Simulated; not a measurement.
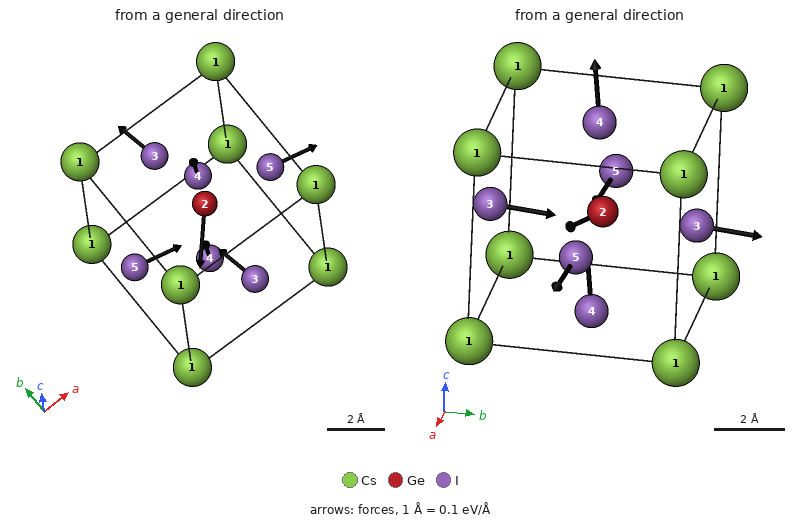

Drawn in the spheres-only manner and seen from two general directions. The simulation cell is drawn as a box. The arrows are the computed forces on the atoms.

System: CsGeI$_{3}$. The calculation used an electronic-structure code, DFT, PBE, plane waves, PAW, with a basis cut at 420 eV, 4×4×4 k-mesh, Fermi-Dirac smearing of 0.02 eV, no spin polarisation.

> Could this be the end point of a relaxation?

No. The atoms still feel forces of up to about 0.19 eV/Å, above a usual threshold of 0.01 to 0.03 eV/Å.

> Which atom is furthest from force balance?

Ge2, about 0.19 eV/Å.

Origin of the cell: a measured structure from the Crystallography Open Database. Earlier steps of the study, as a rule a relaxation of our own, may have changed the cell and positions, so they can lie some per cent off the listed ones. An electronic-structure calculation with the program was run on it.

Cost: the PBE single point behind this (5 atoms in its input) took 5.4 s (wall time) on 4 threads of Arm Neoverse V1, with a peak memory of 0.6 GiB. The host was shared with other jobs. The program was a development build.
